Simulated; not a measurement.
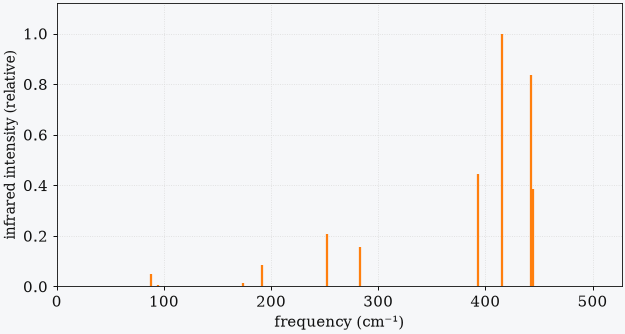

Plotted: infrared spectrum of the zone-centre phonons. The spectrum is scaled to its strongest line. These are zero-field (TO) frequencies; inactive modes don't show.

Calculation: perturbation theory at the zone centre of a relaxed insulator, optical modes (intensities summed over a level), dielectric tensors and Born charges, a negative frequency is imaginary, spin-unpolarised plane waves. Level: PBEsol.

Q: For which of these solids was it computed?
A. Al₂CdS₄, I-4 (No. 82), 22.1 Å³/atom
B. CaCl₂, Pnnm (No. 58), 27.3 Å³/atom
C. CsCaF₃, Pm-3m (No. 221), 18.2 Å³/atom

A: A, Al₂CdS₄: strongest line at 415.6, highest clear line at 444.1 cm⁻¹. The others give: CsCaF₃, strongest line at 358.7, highest clear line at 358.7 cm⁻¹; CaCl₂, strongest line at 219.1, highest clear line at 238.2 cm⁻¹.

Cost: 3 timed runs behind this (PBEsol phonon) took 47 s to 9.7 min of wall time each, on 2 threads of AMD EPYC 7R13 (Zen 3). The hosts were shared with other jobs. The program was a development build.
